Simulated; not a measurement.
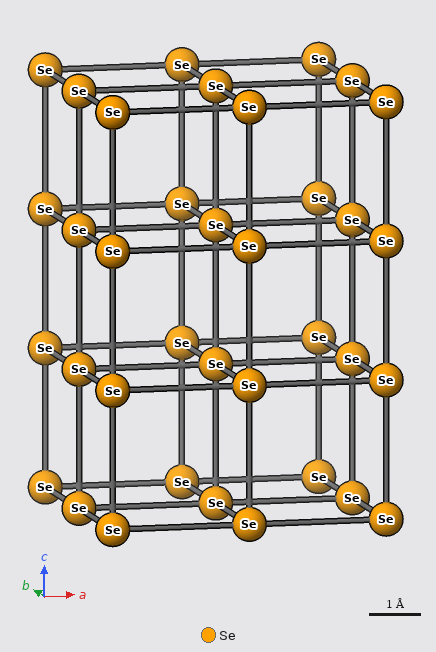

Reference structure: a symmetric starting cell of Se. The picture is a ball-and-stick view of the cell of the calculation, repeated 2 × 2 × 3 with one cell outlined, seen slightly off an axis.

Level of theory: DFT PBEsol, scalar-relativistic, plane waves, PAW. Settings: plane-wave cutoff 420 eV; k-point mesh 14 × 14 × 14; occupations gaussian; smearing width 0.1 eV; no spin polarisation.

Change: All lengths are scaled by +2.2 % (volume +6.8 %), the atoms keeping their fractional coordinates. No relaxation follows. The starting cell wasn't computed here and needn't be at equilibrium, so the pressure needn't be due to the change alone.

> What does the calculation give for the changed structure?

The pressure is −6.2 GPa (not all of it need come from the change, since the unchanged cell can be under pressure at this level too). All forces vanish by symmetry. Near-neighbour distances before and after: Se–Se 2.811 → 2.873 Å. The space group stays Pm-3m (No. 221).

The changed structure in the same view:

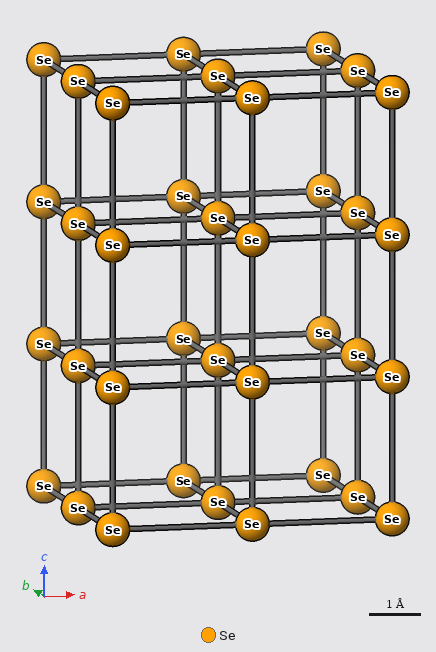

The PBEsol single point behind this needed 2.1 s of wall time on one thread (processor not recorded). The program was a development build.
